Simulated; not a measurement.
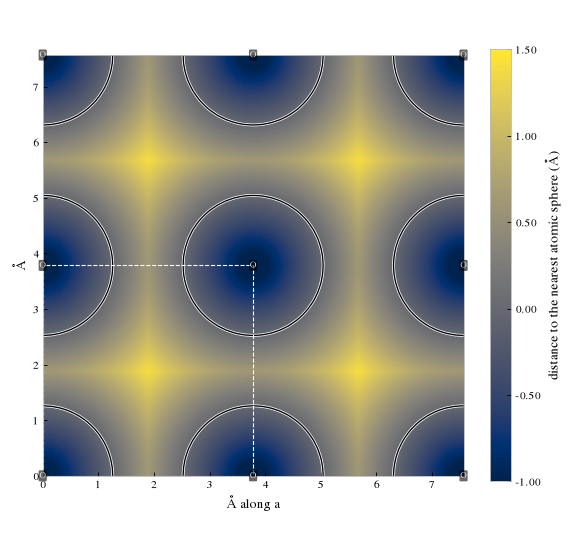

Map of the distance to the nearest atomic sphere in BaSrO2 (P4/mmm, No. 123), computed on the section z = 0.500 (parallel to a and b; the dashed line is one cell). The black line marks the spheres' surfaces; positive values are empty space; unlabelled circles belong to atoms above or below the section.

The atoms' radii are Shannon crystal radii (six-coordinate where tabulated): Sr 1.32 Å, O 1.26 Å. The Ba atoms were taken out first, so the holes are those of the remaining framework.

The cell is taken from coordinates from a relaxation at fixed volume with the program, DFT PBE, scalar-relativistic, plane waves, PAW.

```cif
data_structure
_symmetry_space_group_name_H-M 'P4/mmm'
_symmetry_Int_Tables_number 123
_cell_length_a 3.7839
_cell_length_b 3.7839
_cell_length_c 5.3441
_cell_angle_alpha 90.000
_cell_angle_beta 90.000
_cell_angle_gamma 90.000
_cell_volume 76.52
loop_
_atom_site_label
_atom_site_type_symbol
_atom_site_symmetry_multiplicity
_atom_site_Wyckoff_symbol
_atom_site_fract_x
_atom_site_fract_y
_atom_site_fract_z
_atom_site_occupancy
Ba1 Ba 1 d 0.50000 0.50000 0.50000 1
Sr1 Sr 1 a 0.00000 0.00000 0.00000 1
O1 O 1 c 0.50000 0.50000 0.00000 1
O2 O 1 b 0.00000 0.00000 0.50000 1
```

Question: Where is the largest hole in this section, and how large is it?

Answer: At 0.500, 0.500, 0.500 (fractional), where the distance reaches 1.41 Å; it is enclosed by 6 O in an octahedral arrangement. It is the largest hole of the crystal.

Question: How much of the crystal lies outside the spheres?

Answer: About 66 % of the cell's volume, and 65 % of this section's area.

Question: What can pass through?

Answer: The largest sphere that fits anywhere has a diameter of 2.82 Å; the largest that can travel through the crystal, about 1.8 Å.

The PBE fixed-volume relaxation behind this (4 atoms in its input) took 15 s of wall time on one thread of Arm Neoverse V1. The command was `dft run input.yaml --threads 1 --pin off --max-ram 2560MiB --backend cpu --events-out ev --progress --plain --runs-dir out`. The host was shared with other jobs. The program was a development build.
